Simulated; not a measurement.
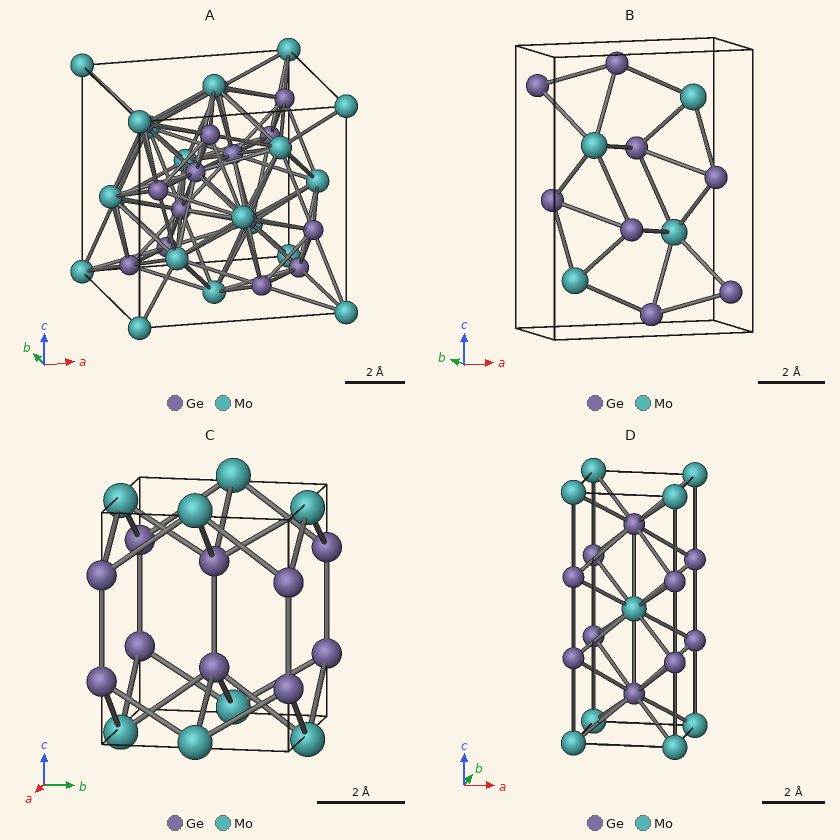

Four structures of Ge$_{2}$Mo, each relaxed to rest (conventional cells in solid outline, small ones repeated, each panel with its own scale). Method: DFT PBE, scalar-relativistic, plane waves, PAW, without spin polarisation.

Name the structure in each panel.

A: cubic Laves phase (C15, MgCu₂ type), Fd-3m; B: 12 atoms a cell on a primitive orthorhombic lattice, Pnma; C: 6 atoms a cell on a primitive tetragonal lattice, P4/nmm; D: 6 atoms a cell on a body-centred tetragonal lattice, I4/mmm.

Which of these is lowest in energy, and how far above it do the others lie?

B, then D (+21 meV/atom), C (+229 meV/atom) and A (+1036 meV/atom), energies at zero smearing.

Collect the results in a table.

| panel | structure | E − E(lowest) (meV/atom) | volume (Å³/atom) | gap (eV) |
| --- | --- | --- | --- | --- |
| B | Pnma | 0 | 16.0 | metal |
| D | I4/mmm | 21 | 15.4 | metal |
| C | P4/nmm | 229 | 17.9 | metal |
| A | Fd-3m | 1036 | 16.8 | metal |

Some of these may be structure types tried for this composition rather than known phases, and the most stable form need not be among them. Gaps are taken on the k-mesh, the band path or extra points of each run.

Wall times: PBE cell relaxation (6 atoms), 42 s; PBE single point (3 runs, 6 to 12 atoms), 25 s to 9.5 min each. They ran on one thread of AMD EPYC 7R43 (Zen 3) or Arm Neoverse V2 (where recorded). This isn't a like-for-like benchmark. Some hosts were shared, and the program was a development build.
